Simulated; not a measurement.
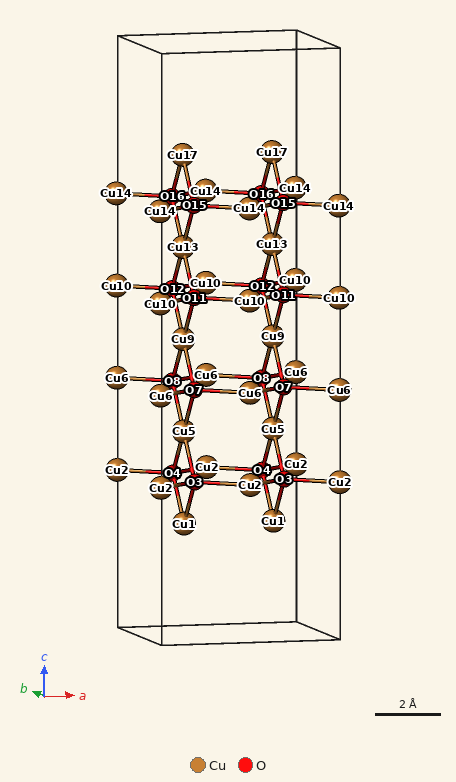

**Figure 1.** The structure (ball-and-stick view of the 2 × 1 repeat of the cell, with the vacuum cut short, seen slightly off an axis; atoms are numbered from 1 in the order of the input).

**Cu$_{9}$O$_{8}$: one change and its effect**

System: Cu$_{9}$O$_{8}$ (slab, 17 atoms in the cell).
Method of the first run: DFT PBEsol, scalar-relativistic, plane waves, PAW, no spin polarisation.

The structure derives from an entry of the Crystallography Open Database. Text and figures count atoms from 1; the logs count them from 0 in places.

**Input file, the first run**
```yaml
crystal:
  lattice:
    - [2.8941129443, 0.0, 0.0]
    - [0.0006761956, 5.0920243077, 0.0]
    - [0.0, 0.0, 26.5763574976]
  atoms:
    - { symbol: Cu, position: [0.4959663325, 0.4999248288, 0.2822057161] }
    - { symbol: Cu, position: [0.9939494988, 0.9998872432, 0.3366542871] }
    - { symbol: O, position: [0.4939097827, 0.2498872462, 0.3366499446] }
    - { symbol: O, position: [0.4939892149, 0.7498872402, 0.3366586296] }
    - { symbol: Cu, position: [0.4919326651, 0.4998496576, 0.3911028581] }
    - { symbol: Cu, position: [0.9899158314, 0.999812072, 0.445551429] }
    - { symbol: O, position: [0.4898761152, 0.249812075, 0.4455470865] }
    - { symbol: O, position: [0.4899555475, 0.749812069, 0.4455557715] }
    - { symbol: Cu, position: [0.4878989976, 0.4997744864, 0.5] }
    - { symbol: Cu, position: [0.9858821639, 0.9997369008, 0.554448571] }
    - { symbol: O, position: [0.4858424478, 0.2497369038, 0.5544442285] }
    - { symbol: O, position: [0.48592188, 0.7497368978, 0.5544529135] }
    - { symbol: Cu, position: [0.4838653302, 0.4996993152, 0.6088971419] }
    - { symbol: Cu, position: [0.9818484964, 0.9996617296, 0.6633457129] }
    - { symbol: O, position: [0.4818087803, 0.2496617326, 0.6633413704] }
    - { symbol: O, position: [0.4818882126, 0.7496617266, 0.6633500554] }
    - { symbol: Cu, position: [0.4798316627, 0.499624144, 0.7177942839] }
basis:
  ecutwfc: 420
kpoints:
  mp_grid: { grid: [12, 7, 1] }
hamiltonian:
  xc: pbesol
scf:
  occupations: { method: cold, width: 0.2 }
output:
  forces: true
  stress: true
  eigenvalues: true
efield:
  axis: 3
  dipole_correction: true
  ramp_width: 0.04
```

Command:
```bash
dft run input.yaml --threads 2 --pin off --max-ram 5120MiB --backend cpu --events-out ev --progress --plain --runs-dir out
```

Hardware: 2 threads of AMD EPYC (Zen 5), 64 GiB of memory available, shared host.

**Output, shortened to warnings, some set-up lines, iterations and results (the first run)**
```
Basis set: ecut = 420 eV, 7669 PW (Γ), exchange–correlation on 40×72×360 points (8 copies of the dense FFT grid, shifted against one another)
Symmetry: 1 space group operations
k-points: 43 of 84 (time reversal used)
Initial density: superposition of atomic densities (neutral atoms: chi_scale 0, normalization atom), corrected by the library's trained network
[...]
SCF iter   1: F=—  HF=-63771.470082 eV  |F-HF|=—  |Δ(HF+E_count)|=         —  Δρ=1.66e-2  dr2=1.40e0  ethr=1.77e-3  p=0.000 e·Å  D=1.19e-13 V/Å  ΔV_dip=-0.00 eV  …
SCF iter   2: F=—  HF=-63771.585256 eV  |F-HF|=—  |Δ(HF+E_count)|=   1.15e-1  S|Δr|=    0.00e0  Δρ=2.25e-2  dr2=1.09e0  ethr=6.41e-4  p=-0.000 e·Å  D=-7.80e-6 V/Å  …
SCF iter   3: F=—  HF=-63771.311113 eV  |F-HF|=—  |Δ(HF+E_count)|=   2.74e-1  S|Δr|=    0.00e0  Δρ=5.97e-3  dr2=8.21e-2  ethr=5.00e-4  p=-0.000 e·Å  D=-1.22e-6 V/Å  …
SCF iter   4: F=—  HF=-63771.306324 eV  |F-HF|=—  |Δ(HF+E_count)|=   4.79e-3  S|Δr|=    0.00e0  Δρ=4.99e-3  dr2=6.94e-2  ethr=3.75e-5  p=0.000 e·Å  D=3.37e-6 V/Å  …
SCF iter   5: F=—  HF=-63771.297936 eV  |F-HF|=—  |Δ(HF+E_count)|=   8.39e-3  S|Δr|=    0.00e0  Δρ=1.21e-3  dr2=7.26e-3  ethr=3.17e-5  p=0.000 e·Å  D=2.95e-6 V/Å  …
SCF iter   6: F=—  HF=-63771.299237 eV  |F-HF|=—  |Δ(HF+E_count)|=   1.30e-3  S|Δr|=    0.00e0  Δρ=5.29e-4  dr2=1.18e-3  ethr=3.31e-6  p=0.000 e·Å  D=1.54e-6 V/Å  …
SCF iter   7: F=—  HF=-63771.299166 eV  |F-HF|=—  |Δ(HF+E_count)|=   7.10e-5  S|Δr|=    0.00e0  Δρ=2.52e-4  dr2=1.73e-4  ethr=5.40e-7  p=0.000 e·Å  D=1.16e-6 V/Å  …
SCF iter   8: F=—  HF=-63771.299224 eV  |F-HF|=—  |Δ(HF+E_count)|=   5.79e-5  S|Δr|=    0.00e0  Δρ=1.32e-4  dr2=6.08e-5  ethr=7.91e-8  p=-0.000 e·Å  D=-2.04e-6 V/Å  …
SCF iter   9: F=—  HF=-63771.299083 eV  |F-HF|=—  |Δ(HF+E_count)|=   1.41e-4  S|Δr|=    0.00e0  Δρ=5.17e-5  dr2=1.01e-5  ethr=2.78e-8  p=0.000 e·Å  D=1.88e-6 V/Å  …
SCF iter  10: F=—  HF=-63771.299087 eV  |F-HF|=—  |Δ(HF+E_count)|=   4.70e-6  S|Δr|=    0.00e0  Δρ=2.22e-5  dr2=1.51e-6  ethr=4.62e-9  p=-0.000 e·Å  D=-4.69e-6 V/Å  …
SCF iter  11: F=—  HF=-63771.299088 eV  |F-HF|=—  |Δ(HF+E_count)|=   4.94e-7  S|Δr|=    0.00e0  Δρ=1.24e-5  dr2=4.83e-7  ethr=6.88e-10  p=0.000 e·Å  D=2.14e-6 V/Å  …
SCF iter  12: F=-63771.299089 eV  HF=-63771.299089 eV  |F-HF|=2.00e-7  |Δ(HF+E_count)|=   1.15e-6  S|Δr|=    0.00e0  Δρ=4.85e-6  dr2=7.36e-8  ethr=4.57e-11  p=0.000 e·Å  …
SCF 1 converged in 12 iterations: F = -63771.299089 eV  dr2 = 7.36e-8
SCF converged after 12 iterations
Stability not checked: this state was not tested for a lower state beside it, because cold or Methfessel-Paxton smearing, or corrected tetrahedra, fill the levels in a way that the test cannot read (fill_not_monotonic; see scf.lower_state_search)
Free energy (F): -63771.299089 eV
Harris-Foulkes:  -63771.299089 eV  (|F-HF|=2.00e-7)
Internal energy: -63771.288627 eV  (E = F + TS)
E sigma→0 (E₀):  -63771.295602 eV
Entropy (-TS):   -0.010462 eV (-0.615 meV/atom)
Fermi energy:    3.374744 eV
Step filling:    the computed levels leave a gap of 0.0000 eV = 0.0 smearing widths at the electron count; against every level under it full and every level over it empty, smearing changes F+E_penalty+E_count by -7.632 meV and its σ→0 estimate by -4.145 meV
Dipole field:    D = -0.000003 V/Å  (p = -0.000006 e·Å, saw-weighted, corrected)
Work function:   Φ+ = 4.0029 eV   Φ− = 4.0027 eV
Levels:          The Fermi level and band energies are counted from a zero that moves with the ramp; work functions are not
--- Per-component energies (eV) ---
  E_band       = -5805.430588
  E_kinetic    = 4066.308222
  E_local      = -405681.717079  (includes V_loc(G=0)·N_el)
  E_nonlocal   = 3932.652622
  E_hartree    = 198983.345635
  E_xc         = -1365.889570
  E_vxc        = -1762.484723  (∫ρ·V_xc dr)
  E_paw        = -15854.653335  (= ΣΔE_a)
  E_vpaw       = -4326.941881  (= ΣTr[D̂ρ^β])
  E_aug_tail   = 0.021957  (compensation charges beyond the density's cutoff)
  E_efield     = 0.000000  (sawtooth field / dipole correction)
  E_vefield    = 0.000000  (∫n·V_field dr)
  E_ewald      = 152146.504797
  E_core_change = 2.138123  (= ΣΔE_core)
  E_smearing   = -0.010462  (= −TS)
  E_closure    = -0.000000  (closes the sum)
  Σ components = -63771.299089   (vs F -63771.299089, Δ=0.00e0)
--- Forces (eV/Å), atoms counted from 1 ---
  atom   1  Cu    -0.00212137    -0.00028832     0.37341585
  atom   2  Cu    -0.00054073    -0.00002200     0.15982953
  atom   3  O     -0.00059620    -0.76713088    -0.16045150
  atom   4  O     -0.00000757     0.76716810    -0.15993019
  atom   5  Cu     0.00149330     0.00006664    -0.42330559
  atom   6  Cu     0.00000547    -0.00001044     0.05633344
  atom   7  O     -0.00055416     0.01880561     0.06828586
  atom   8  O     -0.00026548    -0.01883606     0.06852941
  atom   9  Cu     0.00000094    -0.00000002     0.00000432
  atom  10  Cu    -0.00000525     0.00001049    -0.05633229
  atom  11  O      0.00026568     0.01883439    -0.06853577
  atom  12  O      0.00055438    -0.01880401    -0.06829239
  atom  13  Cu    -0.00149307    -0.00006673     0.42329730
  atom  14  Cu     0.00054182     0.00002196    -0.15983228
[...]
```

The second run used a changed input.

**The two runs side by side**

```csv
quantity,the first run,the second run
outcome,converged,converged
free energy per atom (eV),−3751.2529,−3751.2531
"energy per atom, smearing taken to zero (eV)",−3751.2527,−3751.2524
gap on the mesh (eV),0.00,0.00
work function (eV),4.00,4.05
largest force (eV/Å),0.784,0.774
SCF iterations,12,13
irreducible k-points,43,43
plane waves at Γ,7669,7669
wall time (shared host),51 s,51 s
```

Which change of the input explains these differences?

The change (lines with − go, lines with + come):
```diff
-  occupations: { method: cold, width: 0.2 }
+  occupations: { method: fermi_dirac, width: 0.025 }
```

The energy of the second run (smearing taken to zero) is 0.33 meV per atom higher, which measures how much it depends on this numerical setting. The work function goes from 4.00 to 4.05 eV. The SCF takes 13 iterations against 12.

**Output, shortened to warnings, some set-up lines, iterations and results (the second run)**
```
Basis set: ecut = 420 eV, 7669 PW (Γ), exchange–correlation on 40×72×360 points (8 copies of the dense FFT grid, shifted against one another)
Symmetry: 1 space group operations
k-points: 43 of 84 (time reversal used)
Initial density: superposition of atomic densities (neutral atoms: chi_scale 0, normalization atom), corrected by the library's trained network
[...]
SCF iter   1: F=—  HF=-63771.474622 eV  |F-HF|=—  |Δ(HF+E_count)|=         —  Δρ=1.65e-2  dr2=1.29e0  ethr=1.77e-3  p=0.000 e·Å  D=1.19e-13 V/Å  ΔV_dip=-0.00 eV  …
SCF iter   2: F=—  HF=-63771.604953 eV  |F-HF|=—  |Δ(HF+E_count)|=   1.30e-1  Δρ=2.32e-2  dr2=1.17e0  ethr=5.90e-4  p=0.000 e·Å  D=3.90e-6 V/Å  ΔV_dip=-0.00 eV  …
SCF iter   3: F=—  HF=-63771.318640 eV  |F-HF|=—  |Δ(HF+E_count)|=   2.86e-1  Δρ=6.37e-3  dr2=9.64e-2  ethr=5.34e-4  p=0.000 e·Å  D=1.39e-6 V/Å  ΔV_dip=-0.00 eV  …
SCF iter   4: F=—  HF=-63771.308905 eV  |F-HF|=—  |Δ(HF+E_count)|=   9.73e-3  Δρ=4.70e-3  dr2=5.80e-2  ethr=4.40e-5  p=0.000 e·Å  D=6.13e-6 V/Å  ΔV_dip=-0.00 eV  …
SCF iter   5: F=—  HF=-63771.301560 eV  |F-HF|=—  |Δ(HF+E_count)|=   7.35e-3  Δρ=1.35e-3  dr2=8.01e-3  ethr=2.65e-5  p=0.000 e·Å  D=3.50e-6 V/Å  ΔV_dip=-0.00 eV  …
SCF iter   6: F=—  HF=-63771.302470 eV  |F-HF|=—  |Δ(HF+E_count)|=   9.10e-4  Δρ=7.18e-4  dr2=1.62e-3  ethr=3.66e-6  p=-0.000 e·Å  D=-1.04e-6 V/Å  ΔV_dip=0.00 eV  …
SCF iter   7: F=—  HF=-63771.302331 eV  |F-HF|=—  |Δ(HF+E_count)|=   1.39e-4  Δρ=3.07e-4  dr2=2.91e-4  ethr=7.42e-7  p=0.000 e·Å  D=2.10e-6 V/Å  ΔV_dip=-0.00 eV  …
SCF iter   8: F=—  HF=-63771.302435 eV  |F-HF|=—  |Δ(HF+E_count)|=   1.04e-4  Δρ=1.95e-4  dr2=1.10e-4  ethr=1.33e-7  p=-0.000 e·Å  D=-5.70e-6 V/Å  ΔV_dip=0.00 eV  …
SCF iter   9: F=—  HF=-63771.302462 eV  |F-HF|=—  |Δ(HF+E_count)|=   2.68e-5  Δρ=5.65e-5  dr2=1.30e-5  ethr=5.01e-8  p=0.000 e·Å  D=3.51e-6 V/Å  ΔV_dip=-0.00 eV  …
SCF iter  10: F=—  HF=-63771.302307 eV  |F-HF|=—  |Δ(HF+E_count)|=   1.55e-4  Δρ=4.61e-5  dr2=9.52e-6  ethr=5.94e-9  p=-0.000 e·Å  D=-9.42e-6 V/Å  ΔV_dip=0.00 eV  …
SCF iter  11: F=—  HF=-63771.302307 eV  |F-HF|=—  |Δ(HF+E_count)|=   2.70e-7  Δρ=1.95e-5  dr2=1.83e-6  ethr=4.35e-9  p=0.000 e·Å  D=2.01e-6 V/Å  ΔV_dip=-0.00 eV  …
SCF iter  12: F=—  HF=-63771.302308 eV  |F-HF|=—  |Δ(HF+E_count)|=   1.16e-6  Δρ=7.44e-6  dr2=2.09e-7  ethr=8.34e-10  p=-0.000 e·Å  D=-1.47e-7 V/Å  ΔV_dip=0.00 eV  …
SCF iter  13: F=-63771.302308 eV  HF=-63771.302308 eV  |F-HF|=2.01e-7  |Δ(HF+E_count)|=   2.13e-7  Δρ=2.53e-6  dr2=2.40e-8  ethr=4.57e-11  p=0.000 e·Å  D=1.27e-7 V/Å  …
SCF 1 converged in 13 iterations: F = -63771.302308 eV  dr2 = 2.40e-8
SCF converged after 13 iterations
Free energy (F): -63771.302308 eV
Harris-Foulkes:  -63771.302308 eV  (|F-HF|=2.01e-7)
Internal energy: -63771.277695 eV  (E = F + TS)
E sigma→0 (E₀):  -63771.290001 eV
Entropy (-TS):   -0.024614 eV (-1.448 meV/atom)
Fermi energy:    3.357888 eV
Dipole field:    D = 0.000019 V/Å  (p = 0.000040 e·Å, saw-weighted, corrected)
Work function:   Φ+ = 4.0487 eV   Φ− = 4.0491 eV
Levels:          The Fermi level and band energies are counted from a zero that moves with the ramp; work functions are not
--- Per-component energies (eV) ---
  E_band       = -5812.174503
  E_kinetic    = 4066.175078
  E_local      = -405674.682549  (includes V_loc(G=0)·N_el)
  E_nonlocal   = 3932.361186
  E_hartree    = 198976.456161
  E_xc         = -1365.871904
  E_vxc        = -1762.461850  (∫ρ·V_xc dr)
  E_paw        = -15854.380545  (= ΣΔE_a)
  E_vpaw       = -4326.432634  (= ΣTr[D̂ρ^β])
  E_aug_tail   = 0.021957  (compensation charges beyond the density's cutoff)
  E_efield     = 0.000000  (sawtooth field / dipole correction)
  E_vefield    = 0.000000  (∫n·V_field dr)
  E_ewald      = 152146.504797
  E_core_change = 2.138123  (= ΣΔE_core)
  E_smearing   = -0.024614  (= −TS)
  E_closure    = -0.000000  (closes the sum)
  Σ components = -63771.302308   (vs F -63771.302308, Δ=0.00e0)
--- Forces (eV/Å), atoms counted from 1 ---
  atom   1  Cu    -0.00213217    -0.00028625     0.36132821
  atom   2  Cu    -0.00065816    -0.00001904     0.16092802
  atom   3  O     -0.00046172    -0.75798539    -0.15799124
  atom   4  O      0.00011805     0.75801556    -0.15747226
  atom   5  Cu     0.00151783     0.00006629    -0.41956275
  atom   6  Cu     0.00003109     0.00000009     0.05052714
  atom   7  O     -0.00059824     0.03191698     0.07367736
  atom   8  O     -0.00033077    -0.03195833     0.07390340
  atom   9  Cu     0.00000169     0.00000006    -0.00000351
  atom  10  Cu    -0.00003091    -0.00000019    -0.05052757
  atom  11  O      0.00033056     0.03195857    -0.07389816
  atom  12  O      0.00059810    -0.03191731    -0.07367215
  atom  13  Cu    -0.00151917    -0.00006633     0.41955780
  atom  14  Cu     0.00065880     0.00001910    -0.16093207
  atom  15  O     -0.00011776    -0.75801249     0.15747723
  atom  16  O      0.00046213     0.75798236     0.15799629
  atom  17  Cu     0.00213238     0.00028620    -0.36134579
  max |Σ_I F_I| component: 1.01e-5 eV/Å
--- Stress (GPa, compression-positive) ---
       -1.752106      -0.000872       0.011126
       -0.000872       0.714196       0.001343
        0.011126       0.001343      -0.403283
  P = ⅓ Tr σ = -0.4804 GPa (-4.804 kbar)
```

For both runs: The run has no spin polarisation, so a magnetic state may lie lower.
